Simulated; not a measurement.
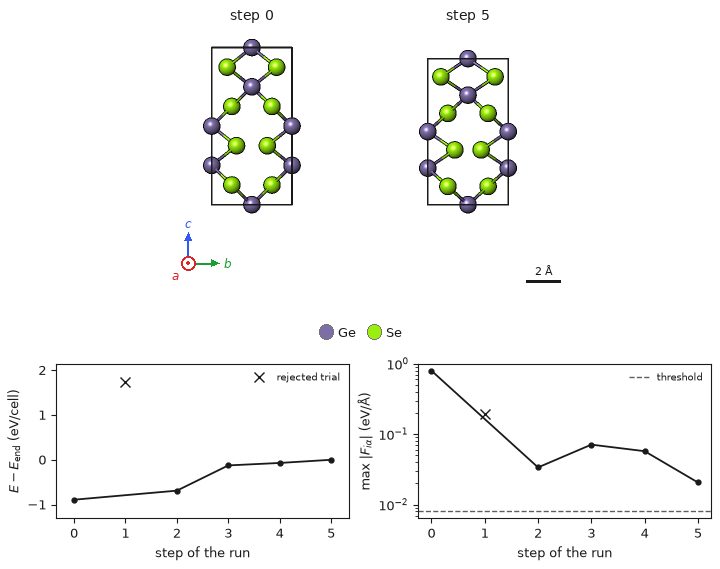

First and last geometry of a relaxation of solid GeSe₂ (set up in I-42d), with the history of the run. The picture is a ball-and-stick view of the conventional cell (2 times the calculation's cell), seen along the a axis. Lengths and directions refer to the drawn axes.

Case: relaxed at 25 GPa.

Computed with an electronic-structure code, DFT PBEsol, scalar-relativistic, plane waves, PAW. Settings: plane-wave cutoff 420 eV; k-point mesh 10 × 10 × 10; occupations gaussian; smearing width 0.1 eV; target pressure 25 GPa; no spin polarisation; cell and atoms relaxed; force threshold 0.008 eV/Å; at most 50 steps.

> What do the curves and the structures tell?

The run was cut off at its time limit before the relaxation converged, so the last structure is only a point on the way. The largest moves relative to the cell, 0.14 Å, are those of Se atoms. Ge stays in place. The drawn cell changes as follows: a = b 4.864 → 4.876 Å (+0.2 %), c 9.521 → 8.849 Å (−7.1 %); the volume changes by −6.6 %. Among the contacts that change: Ge–Se 2.267 → 2.324 Å. Among the angles between lasting bonds that change: Ge–Se–Ge 97.3° → 90.2°, Se–Ge–Se 116.7° → 123.2°, Se–Ge–Se 106.0° → 103.1°. The space group stays I-42d (No. 122). The energy rises by 0.891 eV per cell of the calculation in 4 accepted moves (5 points after the start). With the target pressure of 25 GPa, the enthalpy E + pV changes by −0.272 eV per cell of the calculation. The largest force component goes from 0.8 to 0.021 eV/Å. The pressure goes from 23.11 to 24.92 GPa. The line search rejected the trial step at point 1 of the run, counted from 0. Cost: 5.4 min on 1 thread of Intel(R) Xeon(R) Platinum 8488C (Sapphire Rapids), with other jobs on the host, peak memory 0.77 GiB.

```csv
step,"E − E(0), meV/atom","largest force component, eV/Å","pressure, GPa","volume, Å³/atom",note
0,0.00,0.7958,23.11,18.771,
1,435.98,0.1947,40.56,16.167,rejected
2,33.66,0.0338,21.38,18.350,
3,127.53,0.0711,25.42,17.686,
4,136.67,0.0573,25.11,17.610,
5,148.46,0.0206,24.92,17.529,
```
